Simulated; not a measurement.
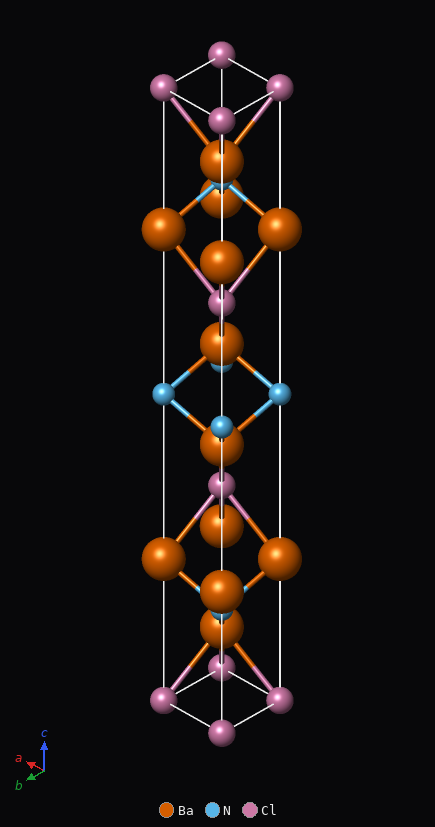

The figure gives a ball-and-stick picture of the atoms, viewed from a general direction. The wireframe shows the conventional unit cell.

**Which compound is drawn?**

Ba$_{2}$NCl. The cell holds 6 Ba, 3 N, 3 Cl, counting shared atoms by their share.

**Identify the Bravais lattice.**

Rhombohedral (trigonal R) lattice; the crystal system is trigonal.

**Identify the space group.**

R-3m (No. 166), with Ba on 6c, N on 3b and Cl on 3a.

**What extended units do the bonds make?**

The bonds build a three-dimensional framework.

The cell started as a structure listed in the Materials Project. Earlier steps of the study may have refined or changed the cell and positions. A calculation with the program used it as input.

The PBE band structure behind this (4 atoms in its input) needed 5.6 s of wall time on 2 threads of Arm Neoverse V2, with a peak memory of 0.43 GiB. The host was shared with other jobs. The program was a development build.
